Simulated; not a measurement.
# MgO: what the fields show

```cif
data_structure
_symmetry_space_group_name_H-M 'P 1'
_symmetry_Int_Tables_number 1
_cell_length_a 5.5231
_cell_length_b 5.5231
_cell_length_c 5.5231
_cell_angle_alpha 90.000
_cell_angle_beta 90.000
_cell_angle_gamma 90.000
_cell_volume 168.48
loop_
_atom_site_label
_atom_site_type_symbol
_atom_site_fract_x
_atom_site_fract_y
_atom_site_fract_z
_atom_site_occupancy
Mg1 Mg 0.25000 0.00000 0.50000 1
Mg2 Mg 0.00000 0.50000 0.25000 1
Mg3 Mg 0.50000 0.75000 0.00000 1
Mg4 Mg 0.75000 0.00000 0.50000 1
Mg5 Mg 0.00000 0.50000 0.75000 1
Mg6 Mg 0.50000 0.25000 0.00000 1
O1 O 0.25000 0.50000 0.00000 1
O2 O 0.50000 0.00000 0.25000 1
O3 O 0.00000 0.75000 0.50000 1
O4 O 0.75000 0.50000 0.00000 1
O5 O 0.50000 0.00000 0.75000 1
O6 O 0.00000 0.25000 0.50000 1
```

Space group Pm-3n; a cell that goes back to a database of computed crystals (as listed there, or changed since), not necessarily the ambient phase; PAW files of the earlier set (soft_1).

Level of theory: DFT LDA, scalar-relativistic, plane waves, PAW.

In a PAW calculation such maps are meaningful between the atoms, not at the nuclei.

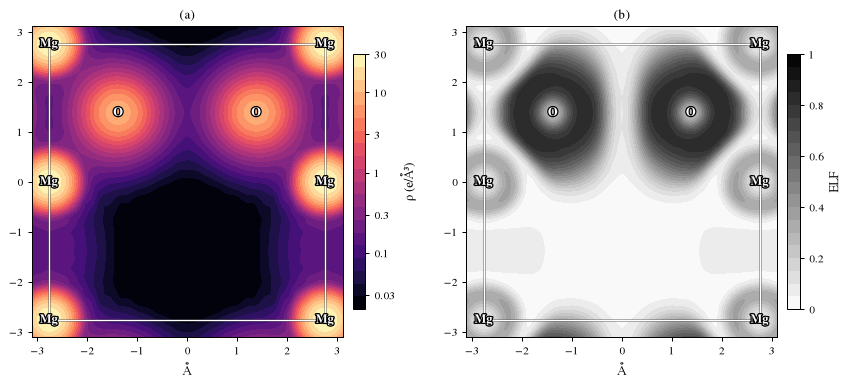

Figure 1. (a) valence pseudo-density; (b) electron localisation function on the (001) plane of the conventional cell.

What do the fields say about this system?

Atoms in the plane: Mg and O. Mg–O (1.95 Å): ρ is about 0.48 e/Å³ halfway; the ELF peaks at about 0.85 in the valence shell of O, 0.7 Å from its nucleus, and is about 0.35 at the midpoint; a closed-shell, largely ionic contact. Between the atoms the lowest density in this plane is 0.003 e/Å³.

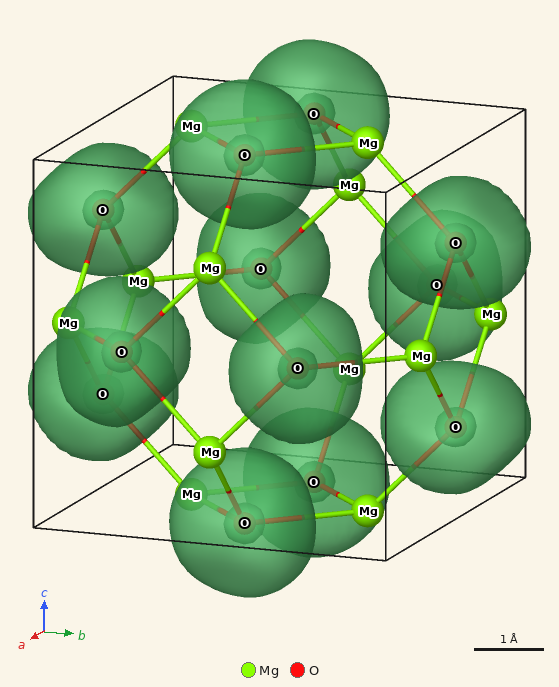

Figure 2. Isosurface of the ELF at 0.6 (green), seen slightly off an axis. Only the valence region is drawn (cores and ρ < 0.01 e/Å³ removed). Sticks mark near contacts.

Describe the localisation domains.

At this value the surface marks out six regions wrapped around O (the valence shell of each), counted in one cell of 12 atoms. Any copies at cell faces, edges or corners count once.

Does the calculation give a band gap?

It is gapped, with a Kohn–Sham gap of 2.9 eV on the k-point mesh, an upper bound to the gap of this method.

Cost: the LDA cell relaxation behind this (12 atoms in its input) took 15 s of wall time on 4 threads of Arm Neoverse V1, with a peak memory of 0.62 GiB. Launch command: `dft run input.yaml --threads 4 --pin off --max-ram 8192MiB --backend cpu --events-out ev --progress --plain --runs-dir out`. The host was shared with other jobs. The program was a development build.
